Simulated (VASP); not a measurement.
Consider HgBr2 (slab).

Input

```
SYSTEM = HgBr2
  ALGO = Fast
  DIPOL = 0.5 0.5 0.391
  EDIFF = 1E-6
  ENCUT = 520
  GGA = PE
  IDIPOL = 3
  ISIF = 2
  ISMEAR = 0
  IVDW = 12
  LASPH = .True.
  LCHARG = .True.
  LDIPOL = .True.
  LELF = .True.
  LREAL = .False.
  LVACPOTAV = .True.
  LVHAR = .True.
  LWAVE = .False.
  NBANDS = 35
  NELM = 100
  PREC = Accurate
  SIGMA = 0.05
```

Run with:

```sh
cat potpaw_PBE.64/Br/POTCAR potpaw_PBE.64/Hg/POTCAR > POTCAR
mpirun -np 1 vasp_std > vasp.out
```

Computed with VASP 6.6.1, Kohn-Sham DFT of a periodic cell, PBE with D3(BJ), VASP PAW PBE potentials, recommended.

**What will maps of the valence pseudo-density and electron localisation function show?**

Hg–Br (2.50 Å): the density is about 0.54 e/Å³ at the midpoint; the ELF is about 0.40 at the midpoint and 0.30 at its lowest between the atoms.

**Does the calculation make it a metal, or give it a gap?**

It is gapped, with a Kohn–Sham gap of 2.4 eV on the k-point mesh (the band edges may lie off the mesh, which would make the gap smaller).

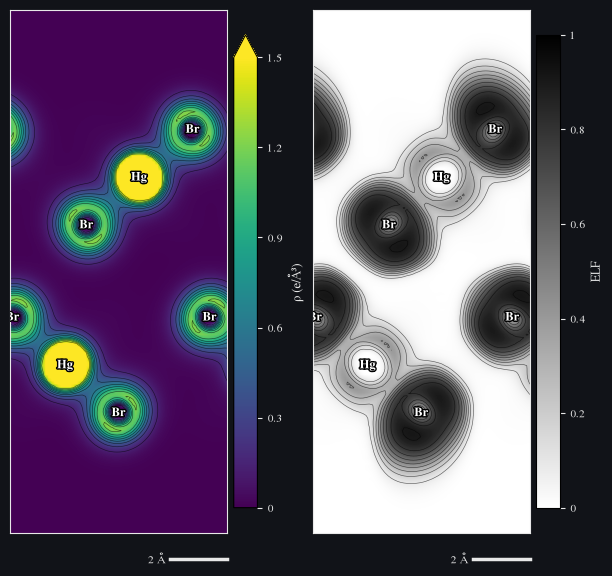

Computed valence pseudo-density and electron localisation function on the (11̄0) plane of the calculation cell, a cut from vacuum to vacuum, in this order. 

The density is the valence pseudo-density of a PAW calculation; it isn't the true density close to the nuclei.

Time and hardware: the PBE+D3(BJ) single point behind this (6 atoms in its input) took 3.7 min of wall time on one MPI rank of Intel Xeon Platinum 8488C (Sapphire Rapids). The host was shared, so the time is rough.
